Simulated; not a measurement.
System: TlBiS₂, space group R-3m (No. 166).

Starting cell:
```cif
data_structure
_symmetry_space_group_name_H-M 'P 1'
_symmetry_Int_Tables_number 1
_cell_length_a 7.6661
_cell_length_b 7.6661
_cell_length_c 7.6661
_cell_angle_alpha 31.053
_cell_angle_beta 31.053
_cell_angle_gamma 31.053
_cell_volume 106.35
loop_
_atom_site_label
_atom_site_type_symbol
_atom_site_fract_x
_atom_site_fract_y
_atom_site_fract_z
_atom_site_occupancy
Tl1 Tl 0.50000 0.50000 0.50000 1
Bi1 Bi 0.00000 0.00000 0.00000 1
S1 S 0.26240 0.26240 0.26240 1
S2 S 0.73760 0.73760 0.73760 1
```

How it was computed, with an electronic-structure code: periodic Kohn-Sham DFT of a crystal at fixed atoms, scaled to the stated factor times the given cell; pressure positive in compression, energy less spherical unpolarised free atoms. Level: PBEsol, no spin-orbit coupling.

method all-electron LAPW; relativity scalar; k mesh 8×8×8; occupations Fermi–Dirac; smearing width 0.03 eV; basis error target 1 (meV/atom); nucleus Gaussian.

V(given) is 26.59 Å³/atom.

Predict the energy less free atoms and pressure against V/V(given). The V/V(given) takes the values 0.94, 0.98, 1.00, 1.01, 1.04.

A third-order Birch–Murnaghan fit gives V0 = 26.31 Å³/atom, B0 = 57.6 GPa and B′ = 4.0. The energy less free atoms is −4.3138 eV/atom at V/V(given) 0.94 and −4.3155 eV/atom at 1.04; the lowest computed point is at V/V(given) 0.98 (−4.3263 eV/atom), and no other minimum shows among the points. The pressure falls from 3.300 GPa at V/V(given) 0.94 to −2.563 GPa at 1.04, and changes sign near 0.99.

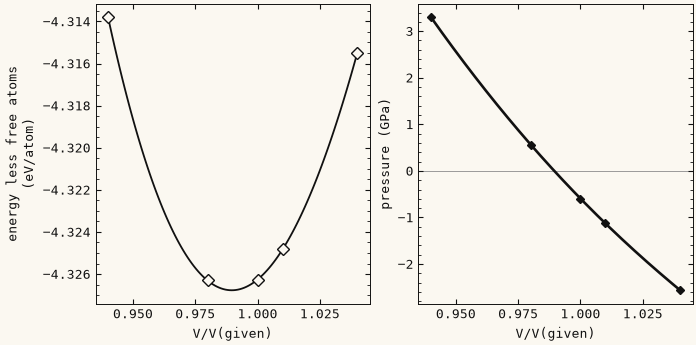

Note: no spin-orbit coupling on heavy atoms; small gap, it may come from the mesh; the atomic fractions, and in a volume scan the shape, are frozen while scaling, which makes layered, chain and framework solids too stiff.

Time and hardware: 5 timed runs behind this (inputs of 4 atoms) took 89 s to 2 min of wall time each (median 89 s), on one thread of Arm Neoverse V2. Launch command: `dft run input.yaml --threads 1 --pin off --max-ram 4096MiB --backend cpu --events-out ev --progress --plain --runs-dir out`. The hosts were shared, and the program was a development build.
